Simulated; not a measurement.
**Co$_{4}$Si$_{8}$Ni (slab): density, localisation and related maps**

Input file:

```
crystal:
  lattice:
    - [3.7565103964, 0.0, 0.0]
    - [0.0, 5.3125079497, 0.0]
    - [0.0, 0.0, 24.6347655945]
  atoms:
    - { symbol: Co, position: [0.5, 0.5, 0.3450408313] }
    - { symbol: Si, position: [0.0, 0.75, 0.3450408313] }
    - { symbol: Si, position: [0.0, 0.25, 0.3450408313] }
    - { symbol: Co, position: [0.0, 0.0, 0.4212849178] }
    - { symbol: Si, position: [0.5, 0.25, 0.4212849178] }
    - { symbol: Si, position: [0.5, 0.75, 0.4212849178] }
    - { symbol: Co, position: [0.5, 0.5, 0.4968790201] }
    - { symbol: Si, position: [0.0, 0.7520075772, 0.4984957587] }
    - { symbol: Si, position: [0.0, 0.2479924228, 0.4984957587] }
    - { symbol: Co, position: [0.0, 0.0, 0.5745077798] }
    - { symbol: Si, position: [0.5, 0.2493189577, 0.5717684648] }
    - { symbol: Si, position: [0.5, 0.7506810423, 0.5717684648] }
    - { symbol: Ni, position: [0.0, 0.0, 0.6759903772], spin: 2.0 }
basis:
  ecutwfc: 420
kpoints:
  mp_grid: { grid: [8, 6, 1] }
hamiltonian:
  xc: pbesol
scf:
  occupations: { method: gaussian, width: 0.1 }
output:
  forces: true
  eigenvalues: true
  populations: true
  write_density: true
  write_potential: true
  elf: true
  volumetric_format: npy
magnetization:
  spin_polarized: true
relax:
  adjacent_minimum: "off"
  f_tol: 0.02
  max_steps: 25
  constraints:
    - { sites: [0, 1, 2, 3, 4, 5, 6, 7, 8, 9, 10, 11] }
    - { site: 12, fix: xy }
efield:
  axis: 3
  dipole_correction: true
  ramp_width: 0.04
```

Launched as:

```sh
dft run input.yaml --threads 4 --pin off --max-ram 10240MiB --backend cpu --events-out ev --progress --plain --runs-dir out
```

The fields are those of the run's last geometry, not of the input's.

Relaxed with some atoms or directions held in place (force components of up to 0.8 eV/Å remain); spin-polarised.

Computed with DFT PBEsol, scalar-relativistic, plane waves, PAW.

The density is the valence pseudo-density of a PAW calculation; it isn't the true density close to the nuclei.

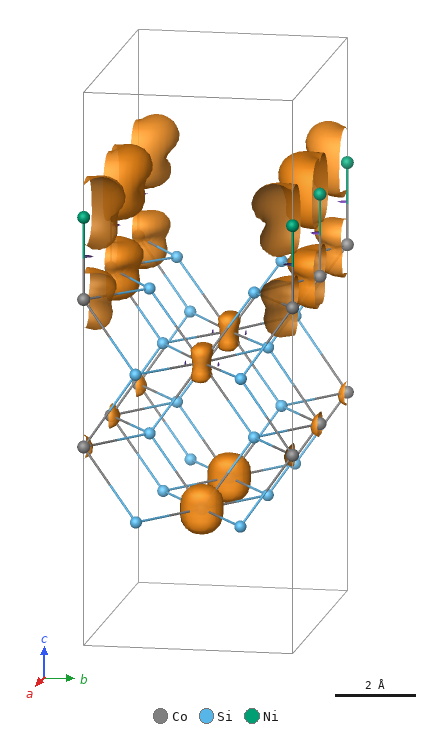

Figure 1. Isosurfaces of the spin density (up minus down) at +0.015 (orange) and −0.015 e/Å³ (purple), seen slightly off an axis. Sticks mark near contacts.

### Where is the spin, and how is it ordered?

The largest spin moments sit on Ni: +0.8 μB in one cell of 13 atoms, with smaller moments on other sites: Co (up to +0.23 μB): a single local moment. The cell of the calculation (13 atoms) carries 1.3 μB of net spin moment.

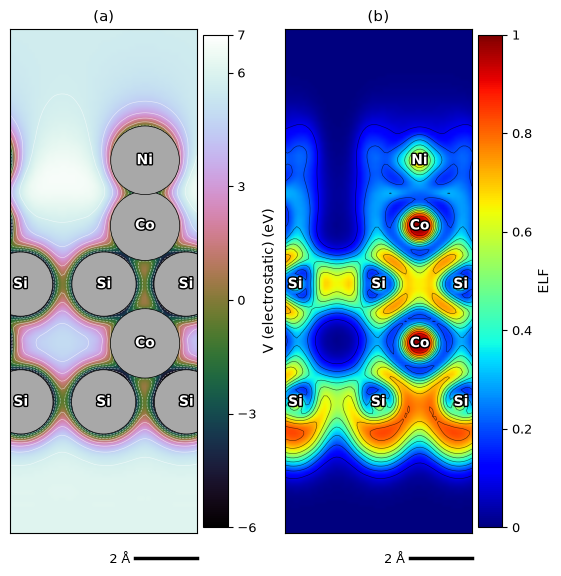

Figure 2. (a) electrostatic potential (local pseudopotential plus Hartree) felt by an electron; (b) ELF on the (100) plane of the calculation cell, a cut from vacuum to vacuum. Grey discs cover the atomic cores in the potential map.

### Interpret the plot.

- The section cuts through Si, Co and Ni sites.
- Co–Ni (2.10 Å): the ELF is about 0.20 at the midpoint; no shared electron pair shows on this line.
- Co–Si (2.30 Å): the ELF peaks at about 0.70 in the valence shell of Si, 0.9 Å from its nucleus, and is about 0.50 at the midpoint.
- The features right at Co and Ni lie inside the PAW spheres, where the map follows smoothed inner orbitals and isn't to be read closely.

### Does the calculation give a band gap?

It is gapless in this calculation (a metal or semimetal).

Cost: the PBEsol relaxation behind this (13 atoms in its input) took 4.6 min of wall time on 4 threads of Arm Neoverse V2, with a peak memory of 1.8 GiB. The host was shared with other jobs. The program was a development build.
